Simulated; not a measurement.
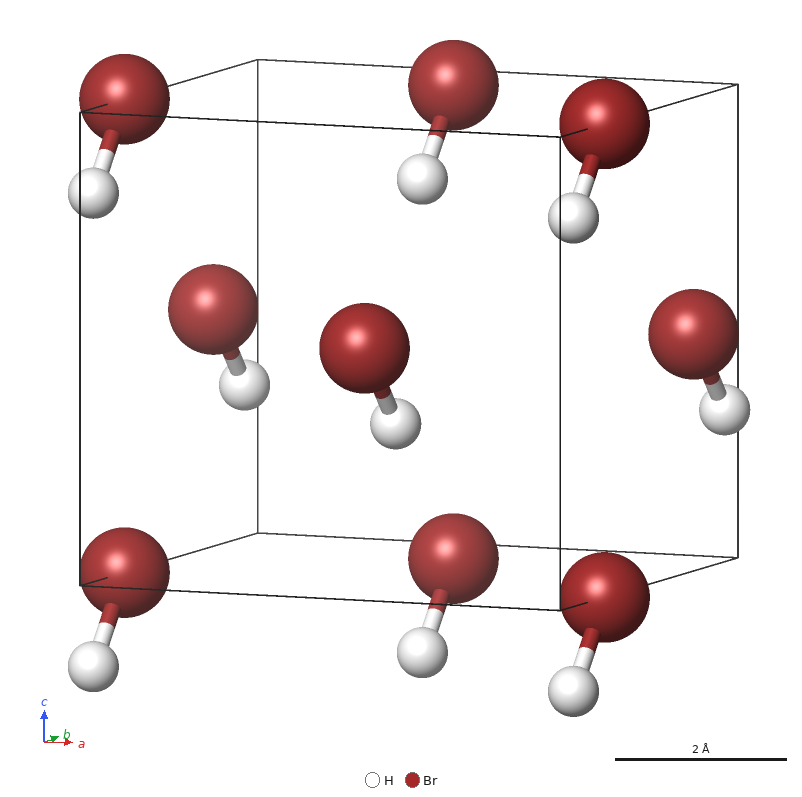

A ball-and-stick rendering, viewed slightly off an axis. The conventional unit cell is drawn as a box. Bonded atoms from the next cells complete the picture. Cell: a = 6.11 Å, b = 5.43 Å, c = 5.60 Å, α = 90.00°, β = 90.00°, γ = 90.00°.

What is drawn is a structure as deposited in the Crystallography Open Database, scaled to 99.5 % of the listed volume; it hasn't been relaxed. It was run through an electronic-structure code as a DFT input.

Characterise what is shown.

Answer. It has the composition HBr. The lattice is base-centred orthorhombic and the space group Cmc2_1 (No. 36). Counting shared atoms by their share gives 4 H, 4 Br, or 8 atoms. Each H has one Br at about 1.4 Å. About every Br there is one H at about 1.4 Å. The bonds build separate HBr groups.

The calculation: unnamed code, DFT, PAW plane waves, HSE06, with plane-wave cutoff 420 eV, k-points about 1.12 Å⁻¹ apart, Fermi-Dirac smearing of 0.1 eV, no spin polarisation.

What is the electronic character?

Answer. An insulator at this level, with a gap of 6.13 eV on the k-mesh.

What net charge does each kind of atom have (Bader)?

Answer. H +0.17 e; Br -0.17 e.

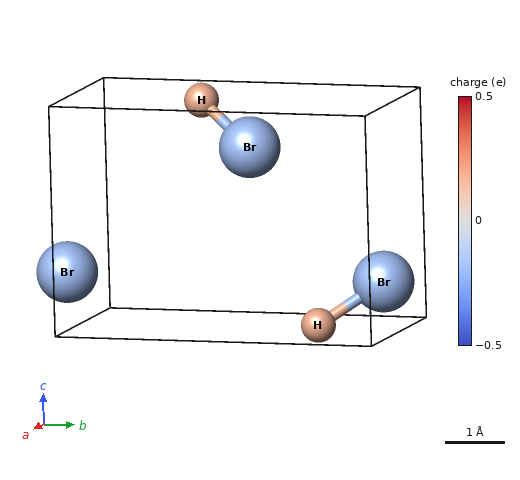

The atoms coloured by those charges. The run's cell of 4 atoms is drawn, so axes and origin can differ from the first picture.

Is the structure in equilibrium?

Answer. No. The largest force is 1.43 eV/Å. The pressure is 3.9 GPa, so the cell would expand.

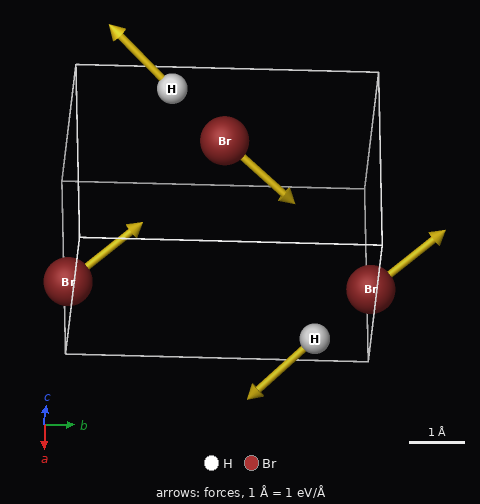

The forces as arrows. The run's cell of 4 atoms is drawn, so axes and origin can differ from the first picture.

Timing: the run behind this (4 atoms in its input) took 19 s (wall time) on 2 threads (processor not recorded). The program was a development build.
